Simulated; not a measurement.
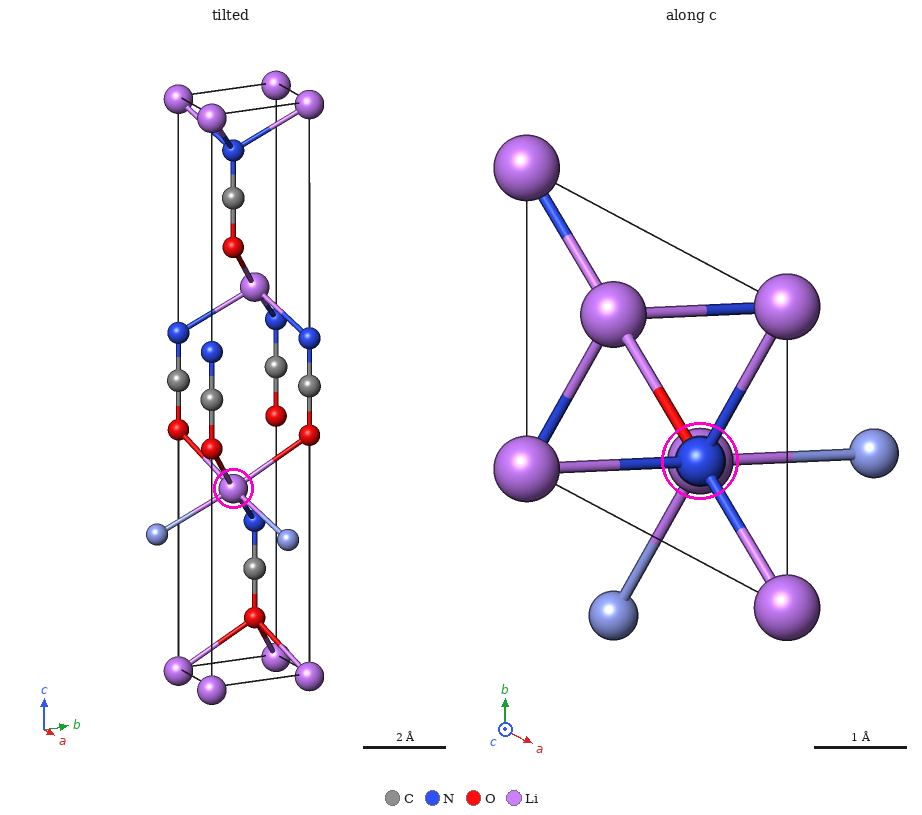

The figure gives a ball-and-stick picture of the atoms, viewed slightly off an axis and along the c axis. The wireframe shows the drawn cell (a repeat of the simulation cell). The neighbours of the ringed atom that lie outside the box are added in fainter colours.

Cell dimensions are a = 3.224 Å, b = 3.289 Å, c = 14.286 Å, α = 90.00°, β = 90.00°, γ = 118.05°.

Treated as bonds: C–N up to 1.71 Å, C–O up to 1.65 Å, Li–N up to 2.59 Å, Li–O up to 2.52 Å (cut-off distances).

Work out the formula from the picture.

Answer. LiCNO. The cell holds 3 Li, 3 C, 3 N, 3 O, counting shared atoms by their share.

What element is marked by the ring, and how is it coordinated?

Answer. It is a lithium atom, bonded to three O and three N in a distorted octahedral arrangement (about 2.3 Å to O, 2.2 Å to N).

To which atoms is each N bonded?

Answer. Three Li and one C in a distorted tetrahedral arrangement (about 2.2 Å to Li, 1.2 Å to C).

How is O coordinated?

Answer. Each O has three Li and one C (about 2.3 Å to Li, 1.2 Å to C).

What kind of network do the bonds form?

Answer. With all bonds counted the structure is a three-dimensional framework. Leaving out the bonds to Li, what remains is separate CNO groups.

The model was built from a structure listed in the Materials Project. The cell was then strained or its atoms displaced on purpose. The program was used for an electronic-structure calculation on it.

At this level of theory the cell isn't at rest (stretched, at -6 GPa and force components up to 0.9 eV/Å), so its distances can differ from those at equilibrium, the more so the softer the solid.

Run time: the LDA single point behind this (4 atoms in its input) took 21 s of wall time on one thread (processor not recorded). The program was a development build.
